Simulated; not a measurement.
# Ti: geometry relaxation (part 2 of 2)

Continued. System: Ti (slab, 14 atoms in the cell). Method: DFT PBEsol, scalar-relativistic, plane waves, PAW, no spin polarisation; cutoff 420 eV, 9×4×1 k-mesh, Gaussian smearing of 0.1 eV. The structure derives from an entry of the Crystallography Open Database. The input holds or restrains some coordinates. It belongs to a series of runs on one base structure; here: clean surface, atoms relaxed.

Geometry of the input (Å; fractional positions):
```
2.9500  0.0000  0.0000
0.0000  6.9330  0.0000
0.0000  0.0000  29.5118
Ti 0.5000  0.5668  0.3050
Ti 0.0000  0.2479  0.3440
Ti 0.0000  0.8384  0.3635
Ti 0.5000  0.5195  0.4025
Ti 0.5000  0.1100  0.4220
Ti 0.0000  0.7911  0.4610
Ti 0.0000  0.3816  0.4805
Ti 0.5000  0.0626  0.5195
Ti 0.5000  0.6532  0.5390
Ti 0.0000  0.3342  0.5780
Ti 0.0000  0.9247  0.5975
Ti 0.5000  0.6058  0.6365
Ti 0.5000  0.1963  0.6560
Ti 0.0000  0.8774  0.6950
```

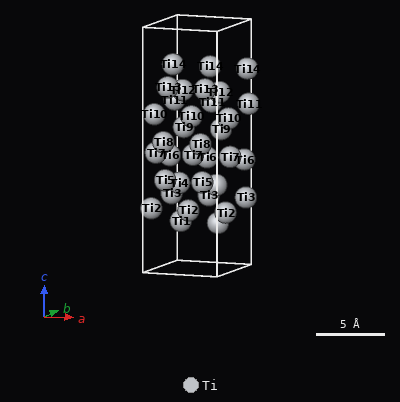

Figure 1. The geometry at step 2 of the log (spheres-only view of the 2 × 1 repeat of the cell, with the vacuum cut short, seen slightly off an axis; atoms are numbered from 1 in the order of the input).

### What the program printed, continued
```
SCF iter   1: F=—  HF=-34628.400280 eV  |F-HF|=—  |Δ(HF+E_count)|=         —  Δρ=6.31e-4  dr2=7.95e-3  ethr=5.81e-4  p=-0.004 e·Å  D=-1.09e-3 V/Å  ΔV_dip=0.03 eV  dr2_dipole=3.86e-4  V_vac-E_F(+/−)=3.60/3.57 eV  ⟨swp⟩=2.0  Hψ=2034  notcnv=0  defer=39
efield: sawtooth ramp at fractional position 0.9800 (handed on by an earlier solve), width 0.0400; the density the first Hamiltonian is built on has a dipole p = -0.004 e·Å; the dipole correction subtracts the counter field D = -1.09e-3 V/Å, which shifts the + side's vacuum level by +0.03 eV against the − side's; the planar-averaged density in the ramp window peaks in size at 2.5e-6 e/Å³
preconditioner: auto → LDOS  [metal: Δε(μ)=0.008 eV  Ē_g=2.168 eV  σ=0.100 eV  W_gap=0.04  n_scr=90 (ndim 8)  ℏωp=11.3 eV  f_vac=0.531  D(μ)=21.66/eV (n_scr^D=172)  β→1.0]
SCF iter   2: F=—  HF=-34628.400470 eV  |F-HF|=—  |Δ(HF+E_count)|=   1.90e-4  Δρ=3.59e-4  dr2=1.49e-3  ethr=4.73e-6  p=-0.003 e·Å  D=-8.52e-4 V/Å  ΔV_dip=0.03 eV  dr2_dipole=1.68e-6  V_vac-E_F(+/−)=3.59/3.57 eV  ⟨swp⟩=2.1  Hψ=2191  notcnv=0  defer=39
SCF iter   3: F=—  HF=-34628.400340 eV  |F-HF|=—  |Δ(HF+E_count)|=   1.30e-4  Δρ=1.04e-4  dr2=2.75e-4  ethr=8.89e-7  p=-0.003 e·Å  D=-9.75e-4 V/Å  ΔV_dip=0.03 eV  dr2_dipole=3.97e-5  V_vac-E_F(+/−)=3.60/3.57 eV  ⟨swp⟩=2.9  Hψ=2567  notcnv=0  defer=39
SCF iter   4: F=—  HF=-34628.400317 eV  |F-HF|=—  |Δ(HF+E_count)|=   2.35e-5  Δρ=3.02e-5  dr2=1.55e-5  ethr=1.64e-7  p=-0.003 e·Å  D=-9.55e-4 V/Å  ΔV_dip=0.03 eV  dr2_dipole=4.06e-6  V_vac-E_F(+/−)=3.60/3.57 eV  ⟨swp⟩=2.0  Hψ=1910  notcnv=0  defer=39
SCF iter   5: F=—  HF=-34628.400103 eV  |F-HF|=—  |Δ(HF+E_count)|=   2.14e-4  Δρ=1.05e-5  dr2=1.07e-6  ethr=9.23e-9  p=-0.003 e·Å  D=-9.53e-4 V/Å  ΔV_dip=0.03 eV  dr2_dipole=5.30e-10  V_vac-E_F(+/−)=3.60/3.57 eV  ⟨swp⟩=2.2  Hψ=1978  notcnv=0  defer=39
SCF iter   6: F=—  HF=-34628.400103 eV  |F-HF|=—  |Δ(HF+E_count)|=   2.60e-7  Δρ=4.17e-6  dr2=1.55e-7  ethr=6.37e-10  p=-0.003 e·Å  D=-9.54e-4 V/Å  ΔV_dip=0.03 eV  dr2_dipole=3.20e-9  V_vac-E_F(+/−)=3.60/3.57 eV  ⟨swp⟩=2.5  Hψ=2027  notcnv=0  defer=39
SCF iter   7: F=-34628.400103 eV  HF=-34628.400103 eV  |F-HF|=8.59e-9  |Δ(HF+E_count)|=   1.23e-7  Δρ=2.02e-6  dr2=3.75e-8  ethr=5.95e-11  p=-0.003 e·Å  D=-9.55e-4 V/Å  ΔV_dip=0.03 eV  dr2_dipole=1.97e-9  V_vac-E_F(+/−)=3.60/3.57 eV  ⟨swp⟩=13.7  Hψ=6125  notcnv=0
SCF 4 converged in 7 iterations: F = -34628.400103 eV  dr2 = 3.75e-8
relax step   4: F+E_penalty+E_count = -34628.40010319 eV  Δ(F+E_penalty+E_count) = -2.041e-3 eV  max|allowed force component| = 3.025e-2 eV/Å  Δτ_max = 0.0117 Å  (7 SCF iters, accepted)
SCF converged after 7 iterations
Free energy (F): -34628.400103 eV
Harris-Foulkes:  -34628.400103 eV  (|F-HF|=8.59e-9)
Internal energy: -34628.291715 eV  (E = F + TS)
E sigma→0 (E₀):  -34628.345909 eV
Entropy (-TS):   -0.108388 eV (-7.742 meV/atom)
Fermi energy:    3.248330 eV
Dipole field:    D = -0.000990 V/Å  (p = -0.003301 e·Å, saw-weighted, corrected)
Work function:   Φ+ = 3.5975 eV   Φ− = 3.5683 eV
Levels:          The Fermi level and band energies are counted from a zero that moves with the ramp; work functions are not
--- Per-component energies (eV) ---
  E_band       = -3885.718723
  E_kinetic    = 3800.428961
  E_local      = -232830.168809  (includes V_loc(G=0)·N_el)
  E_nonlocal   = 136.951591
  E_hartree    = 114542.172328
  E_xc         = -1344.425502
  E_vxc        = -1688.553011  (∫ρ·V_xc dr)
  E_paw        = -14315.903718  (= ΣΔE_a)
  E_vpaw       = -2388.736254  (= ΣTr[D̂ρ^β])
  E_aug_tail   = 0.001580  (compensation charges beyond the density's cutoff)
  E_efield     = 0.000002  (sawtooth field / dipole correction)
  E_vefield    = -0.015403  (∫n·V_field dr)
  E_ewald      = 95380.700472
  E_core_change = 1.951380  (= ΣΔE_core)
  E_smearing   = -0.108388  (= −TS)
  E_closure    = 0.000000  (closes the sum)
  Σ components = -34628.400103   (vs F -34628.400103, Δ=0.00e0)
--- Forces (eV/Å), atoms counted from 1 ---
  atom   1  Ti     0.00000000    -0.08708456     1.17663182
  atom   2  Ti     0.00000000     0.50755397     0.11732482
  atom   3  Ti     0.00000000    -0.63190887     0.25095957
  atom   4  Ti    -0.00000000     0.28251847    -0.45355100
  atom   5  Ti    -0.00000000    -0.04865327    -0.42357299
  atom   6  Ti    -0.00000000    -0.11745542    -0.38982314
  atom   7  Ti    -0.00000000     0.09072579    -0.28019823
  atom   8  Ti    -0.00000000     0.01453362    -0.00121011
  atom   9  Ti     0.00000000    -0.00156572     0.00153400
  atom  10  Ti     0.00000000    -0.00403187     0.00399581
  atom  11  Ti     0.00000000    -0.03024961    -0.02743822
  atom  12  Ti    -0.00000000     0.02834010     0.01304837
  atom  13  Ti     0.00000000    -0.00222691    -0.00076298
  atom  14  Ti    -0.00000000    -0.00045020     0.01310713
  max |Σ_I F_I| component: 4.55e-5 eV/Å
--- Band table (eV; the first three rows and the last of 15) ---
  k-point 0: bands = ["-53.5820", "-53.4528", "-53.4121", "-53.3527", "-53.3514", "-53.2805", "-53.2689", "-53.2347", "-53.1905", "-53.1741", "-53.1544", "-53.1399", "-53.1040", "-53.0643", "-30.1578", "-30.1116", "-29.9894", "-29.9560", "-29.9334", "-29.9054", "-29.8958", "-29.8672", "-29.8305", "-29.8204", "-29.7604", "-29.7357", "-29.7118", "-29.6983", "-29.6852", "-29.6735", "-29.6259", "-29.6257", "-29.5921", "-29.5581", "-29.5291", "-29.5243", "-29.4965", "-29.4817", "-29.4778", "-29.4637", "-29.4551", "-29.4320", "-29.4196", "-29.4169", "-29.3797", "-29.3754", "-29.3612", "-29.3555", "-29.3324", "-29.3230", "-29.3211", "-29.3138", "-29.2889", "-29.2746", "-29.2372", "-29.2171", "-2.6594", "-1.9042", "-0.9177", "0.0444", "0.1842", "0.1921", "0.4963", "0.5521", "0.7088", "0.8309", "0.9270", "1.1427", "1.2048", "1.3897", "1.7569", "2.0726", "2.2662", "2.3659", "2.5286", "2.7142", "2.7245", "2.7770", "2.9320", "3.1392", "3.2245", "3.2802", "3.4057", "3.5814", "3.6371", "3.6846", "3.7075", "3.7457", "3.8135", "3.8674", "3.9079", "3.9278", "4.0291", "4.0657", "4.0685", "4.1014", "4.1884", "4.2312", "4.2513", "4.2783", "4.3442"]
  k-point 1: bands = ["-53.5818", "-53.4517", "-53.4119", "-53.3547", "-53.3518", "-53.2770", "-53.2684", "-53.2346", "-53.1958", "-53.1806", "-53.1480", "-53.1393", "-53.1026", "-53.0638", "-30.1522", "-30.1036", "-29.9801", "-29.9703", "-29.9458", "-29.9361", "-29.9006", "-29.8601", "-29.8410", "-29.8037", "-29.7836", "-29.7351", "-29.7000", "-29.6975", "-29.6818", "-29.6239", "-29.6228", "-29.6035", "-29.5804", "-29.5559", "-29.5279", "-29.5224", "-29.5082", "-29.5059", "-29.4707", "-29.4697", "-29.4518", "-29.4366", "-29.4213", "-29.4187", "-29.3912", "-29.3781", "-29.3675", "-29.3613", "-29.3357", "-29.3312", "-29.3105", "-29.2940", "-29.2829", "-29.2813", "-29.2462", "-29.2203", "-2.4290", "-1.6963", "-0.8191", "-0.7582", "-0.2277", "0.1253", "0.4142", "0.6457", "0.7441", "0.8837", "1.0463", "1.1613", "1.3672", "1.5417", "1.8517", "2.1841", "2.2729", "2.3928", "2.4216", "2.6206", "2.6844", "2.8447", "2.9575", "3.0529", "3.2239", "3.3134", "3.3317", "3.5086", "3.5627", "3.6472", "3.7419", "3.8062", "3.8140", "3.8886", "3.9053", "3.9469", "4.0134", "4.0727", "4.0832", "4.1327", "4.1644", "4.2255", "4.2446", "4.2717", "4.3017"]
  k-point 2: bands = ["-53.5816", "-53.4505", "-53.4117", "-53.3567", "-53.3523", "-53.2725", "-53.2686", "-53.2345", "-53.2030", "-53.1829", "-53.1459", "-53.1375", "-53.1012", "-53.0633", "-30.1458", "-30.0937", "-29.9954", "-29.9724", "-29.9599", "-29.9370", "-29.9050", "-29.8630", "-29.8418", "-29.8164", "-29.7917", "-29.7276", "-29.6987", "-29.6968", "-29.6551", "-29.6197", "-29.6108", "-29.5863", "-29.5529", "-29.5435", "-29.5320", "-29.5277", "-29.5135", "-29.5023", "-29.4916", "-29.4583", "-29.4525", "-29.4398", "-29.4278", "-29.4226", "-29.4020", "-29.3829", "-29.3753", "-29.3718", "-29.3341", "-29.3298", "-29.3065", "-29.3059", "-29.2742", "-29.2715", "-29.2515", "-29.2244", "-1.7900", "-1.7648", "-1.1326", "-1.0753", "-0.3064", "-0.2144", "0.4736", "0.4921", "0.7181", "0.8710", "1.1544", "1.2534", "1.4988", "1.5980", "2.0293", "2.1060", "2.3017", "2.4729", "2.5140", "2.5953", "2.6847", "2.7467", "2.9017", "2.9685", "3.1917", "3.2350", "3.3930", "3.5429", "3.5942", "3.6284", "3.6922", "3.7780", "3.7956", "3.8827", "3.8935", "3.9066", "3.9950", "4.0374", "4.0967", "4.1229", "4.1634", "4.1643", "4.2227", "4.2351", "4.2958"]
  k-point 14: bands = ["-53.5445", "-53.3981", "-53.3763", "-53.3269", "-53.3133", "-53.2348", "-53.2309", "-53.1773", "-53.1715", "-53.1406", "-53.1284", "-53.1166", "-53.0754", "-53.0542", "-30.1058", "-30.0467", "-30.0210", "-29.9763", "-29.9676", "-29.9560", "-29.9108", "-29.8902", "-29.8550", "-29.8485", "-29.8332", "-29.8275", "-29.8209", "-29.8143", "-29.7950", "-29.7856", "-29.7752", "-29.7439", "-29.7162", "-29.7108", "-29.6833", "-29.6537", "-29.6198", "-29.6034", "-29.5922", "-29.5635", "-29.5401", "-29.5234", "-29.5103", "-29.5088", "-29.4822", "-29.4781", "-29.4722", "-29.4411", "-29.4200", "-29.4033", "-29.3778", "-29.3586", "-29.3487", "-29.3408", "-29.3060", "-29.2979", "0.6158", "0.6483", "0.9018", "1.0030", "1.0729", "1.1873", "1.2033", "1.2732", "1.3291", "1.4134", "1.4805", "1.5468", "1.6752", "1.7112", "1.9203", "1.9265", "1.9662", "2.0713", "2.3285", "2.3599", "2.4508", "2.4806", "2.6936", "2.7433", "2.8813", "2.9570", "3.0462", "3.1369", "3.1835", "3.2361", "3.3471", "3.3944", "3.5983", "3.6201", "3.6525", "3.7302", "3.8188", "3.8378", "3.8985", "3.9628", "4.0269", "4.0647", "4.2973", "4.3058", "4.4065"]
--- Relaxed structure (4 steps of the walk, 4 accepted, 0 SCFs on fresh bases) ---
  F+E_penalty+E_count = -34628.40010319 eV   max|allowed force component| = 3.025e-2 eV/Å
  atoms:
    - { symbol: Ti, position: [0.49999999999999994, 0.56684214, 0.3049625211] }
    - { symbol: Ti, position: [0.0, 0.24789479999999997, 0.3439700209] }
    - { symbol: Ti, position: [0.0, 0.8384211199999999, 0.3634737708] }
    - { symbol: Ti, position: [0.49999999999999994, 0.51947378, 0.40248126049999994] }
    - { symbol: Ti, position: [0.49999999999999994, 0.11000011, 0.4219850104] }
    - { symbol: Ti, position: [0.0, 0.79105276, 0.4609925002] }
    - { symbol: Ti, position: [0.0, 0.38157909, 0.4804962501] }
    - { symbol: Ti, position: [0.49999999999999994, 0.06101527051688393, 0.5167881968951578] }
    - { symbol: Ti, position: [0.49999999999999994, 0.6524192502658762, 0.5358746545100846] }
    - { symbol: Ti, position: [-3.225048116975159e-18, 0.3350594878878131, 0.5751112903694001] }
    - { symbol: Ti, position: [-6.721997792720964e-18, 0.9195825691423647, 0.5914665321806486] }
    - { symbol: Ti, position: [0.49999999999999994, 0.6135168036852761, 0.6288370996629626] }
    - { symbol: Ti, position: [0.49999999999999994, 0.18491495967932223, 0.6478399714234689] }
    - { symbol: Ti, position: [-1.4739939810794626e-17, 0.8749186557181045, 0.6817662499647137] }
```

### Trajectory as extended XYZ (Å, eV, eV/Å), 4 frames, from step=1 to step=4
```
14
Lattice="2.9500 0.0000 0.0000 0.0000 6.9330 0.0000 0.0000 0.0000 29.5118" Properties=species:S:1:pos:R:3:forces:R:3 step=1 energy=-34628.12466
Ti    1.4750    3.9299    9.0000    0.0000  -0.0762   1.1754
Ti    0.0000    1.7186   10.1512    0.0000   0.4976   0.1159
Ti    0.0000    5.8127   10.7268    0.0000  -0.6182   0.2694
Ti    1.4750    3.6015   11.8780    0.0000   0.2639  -0.4249
Ti    1.4750    0.7626   12.4535    0.0000  -0.0337  -0.2720
Ti    0.0000    5.4843   13.6047    0.0000  -0.1146  -0.1206
Ti    0.0000    2.6455   14.1803    0.0000   0.1527  -0.0136
Ti    1.4750    0.4342   15.3315    0.0000  -0.1527   0.0135
Ti    1.4750    4.5283   15.9071    0.0000   0.1146   0.1207
Ti    0.0000    2.3171   17.0583    0.0000   0.0337   0.2720
Ti    0.0000    6.4112   17.6339    0.0000  -0.2640   0.4249
Ti    1.4750    4.1999   18.7850    0.0000   0.6182  -0.2695
Ti    1.4750    1.3611   19.3606    0.0000  -0.4975  -0.1159
Ti    0.0000    6.0828   20.5118    0.0000   0.0761  -1.1755
14
Lattice="2.9500 0.0000 0.0000 0.0000 6.9330 0.0000 0.0000 0.0000 29.5118" Properties=species:S:1:pos:R:3:forces:R:3 step=2 energy=-34628.32196
Ti    1.4750    3.9299    9.0000    0.0000  -0.0802   1.1738
Ti    0.0000    1.7186   10.1512    0.0000   0.5030   0.1169
Ti    0.0000    5.8127   10.7268    0.0000  -0.6096   0.2722
Ti    1.4750    3.6015   11.8780    0.0000   0.2492  -0.4224
Ti    1.4750    0.7626   12.4535    0.0000  -0.0160  -0.2641
Ti    0.0000    5.4843   13.6047    0.0000  -0.1468  -0.0921
Ti    0.0000    2.6455   14.1803    0.0000   0.1120   0.0636
Ti    1.4750    0.4121   15.3392    0.0000   0.0214  -0.0066
Ti    1.4750    4.5433   15.9185    0.0000  -0.0586  -0.0841
Ti    0.0000    2.3221   17.0934    0.0000   0.0097  -0.0677
Ti    0.0000    6.3832   17.6494    0.0000   0.1300  -0.2742
Ti    1.4750    4.2660   18.7208    0.0000  -0.0704  -0.1336
Ti    1.4750    1.3085   19.3179    0.0000  -0.0134  -0.1637
Ti    0.0000    6.0852   20.3170    0.0000  -0.0314  -0.1166
14
Lattice="2.9500 0.0000 0.0000 0.0000 6.9330 0.0000 0.0000 0.0000 29.5118" Properties=species:S:1:pos:R:3:forces:R:3 step=3 energy=-34628.39806
Ti    1.4750    3.9299    9.0000    0.0000  -0.0859   1.1765
Ti    0.0000    1.7186   10.1512    0.0000   0.5071   0.1179
Ti    0.0000    5.8127   10.7268    0.0000  -0.6313   0.2514
Ti    1.4750    3.6015   11.8780    0.0000   0.2753  -0.4477
Ti    1.4750    0.7626   12.4535    0.0000  -0.0416  -0.4130
Ti    0.0000    5.4843   13.6047    0.0000  -0.1129  -0.3997
Ti    0.0000    2.6455   14.1803    0.0000   0.0751  -0.3006
Ti    1.4750    0.4179   15.2617    0.0000   0.0268  -0.0693
Ti    1.4750    4.5243   15.8089    0.0000  -0.0026   0.0466
Ti    0.0000    2.3185   16.9643    0.0000   0.0065   0.0749
Ti    0.0000    6.3813   17.4634    0.0000  -0.0615  -0.0130
Ti    1.4750    4.2458   18.5507    0.0000   0.0505   0.0257
Ti    1.4750    1.2834   19.1305    0.0000   0.0096  -0.0431
Ti    0.0000    6.0621   20.1236    0.0000  -0.0153  -0.0067
14
Lattice="2.9500 0.0000 0.0000 0.0000 6.9330 0.0000 0.0000 0.0000 29.5118" Properties=species:S:1:pos:R:3:forces:R:3 step=4 energy=-34628.40010
Ti    1.4750    3.9299    9.0000    0.0000  -0.0871   1.1766
Ti    0.0000    1.7186   10.1512    0.0000   0.5076   0.1173
Ti    0.0000    5.8127   10.7268    0.0000  -0.6319   0.2510
Ti    1.4750    3.6015   11.8780    0.0000   0.2825  -0.4536
Ti    1.4750    0.7626   12.4535    0.0000  -0.0487  -0.4236
Ti    0.0000    5.4843   13.6047    0.0000  -0.1175  -0.3898
Ti    0.0000    2.6455   14.1803    0.0000   0.0907  -0.2802
Ti    1.4750    0.4230   15.2514    0.0000   0.0145  -0.0012
Ti    1.4750    4.5232   15.8146    0.0000  -0.0016   0.0015
Ti    0.0000    2.3230   16.9726    0.0000  -0.0040   0.0040
Ti    0.0000    6.3754   17.4553    0.0000  -0.0302  -0.0274
Ti    1.4750    4.2535   18.5581    0.0000   0.0283   0.0130
Ti    1.4750    1.2820   19.1189    0.0000  -0.0022  -0.0008
Ti    0.0000    6.0658   20.1202    0.0000  -0.0004   0.0131
```

### Key numbers

```tsv
quantity	value
outcome	converged under the restraints of the input
electrons treated	168
free energy	−34628.4001 eV
work function, top face	3.60 eV
work function, bottom face	3.57 eV
Fermi energy	3.248 eV
gap on the k-point mesh	none (metallic)
final volume	603.58 Å³
work function (upper face)	3.60 eV
largest force (length of the vector) at the end, held atoms and coordinates included	1.180 eV/Å
hardware	2 threads of Intel Xeon @ 2.50GHz (Skylake/Cascade Lake), 64 GiB of memory available, shared host
wall time	3.5 min (CPU time 7 min)
peak memory	1.4 GiB
```
